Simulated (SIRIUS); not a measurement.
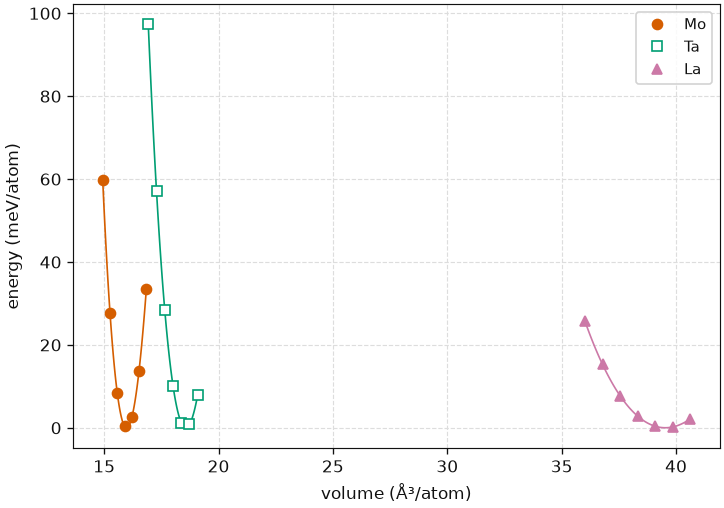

The picture above shows the energy against volume, with one curve for each element, for La, Mo and Ta (all in space group Im-3m (No. 229)).

How it was computed, with SIRIUS 7.12.0: all-electron LAPW DFT, no spin polarisation; energies at scaled volumes of the given cell, shape and fractions fixed, counted from the fit's minimum, third-order Birch-Murnaghan fit. Level: RPBE.

- occupations: Fermi–Dirac
- smearing width: 0.05 eV
- potentials: all electron FP LAPW

Settings that differ: Mo: k mesh 12×12×12; Ta: k mesh 11×11×11; La: k mesh 9×9×9.

**Order the curves by fitted equilibrium volume, smallest first.**

Mo 15.980, Ta 18.570, La 39.529 Å³/atom.

**Order the curves by fitted bulk modulus, smallest first.**

La 23.5, Ta 182.9, Mo 250.9 GPa.

The computed values:

Mo:
```csv
volume (Å³/atom),energy (meV/atom)
14.94,59.79
15.26,27.71
15.57,8.49
15.89,0.46
16.21,2.51
16.53,13.77
16.85,33.52
```

Ta:
```csv
volume (Å³/atom),energy (meV/atom)
16.93,97.32
17.29,57.14
17.65,28.53
18.01,10.10
18.37,1.23
18.73,0.85
19.09,7.90
```

La:
```csv
volume (Å³/atom),energy (meV/atom)
36.02,25.74
36.79,15.33
37.55,7.73
38.32,2.85
39.09,0.34
39.85,0.21
40.62,2.12
```

Time and hardware: 3 timed runs behind this (RPBE equation of state) took 2.8 to 5 min of wall time each, on one thread of Arm Neoverse V1. The hosts were shared, so the times are rough.
